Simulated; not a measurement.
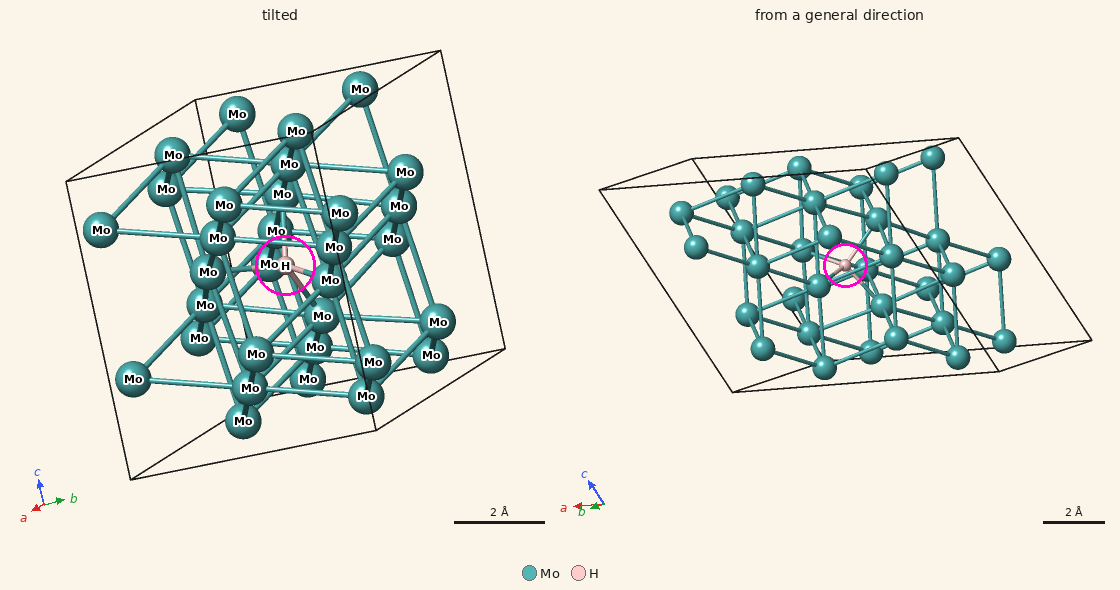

View slightly off an axis and from a general direction, drawn as a ball-and-stick model. The parallelepiped is the supercell. The host is Mo, in a cell of 32 sites, and the cell is neutral. A ring marks the defect's site.

Question: Describe the defect.

Answer: An interstitial hydrogen atom. It is bonded to four Mo in a distorted tetrahedral arrangement at about 1.8 Å. Some metal-metal contacts may not be counted.

The atoms were relaxed in the host's cell with the program, DFT PBE, scalar-relativistic, plane waves, PAW.

Timing: the PBE relaxation behind this (33 atoms in its input) needed 12 min (wall time) on 4 threads of Arm Neoverse V2, with a peak memory of 4.9 GiB. The machine was shared, and the program was a development build.
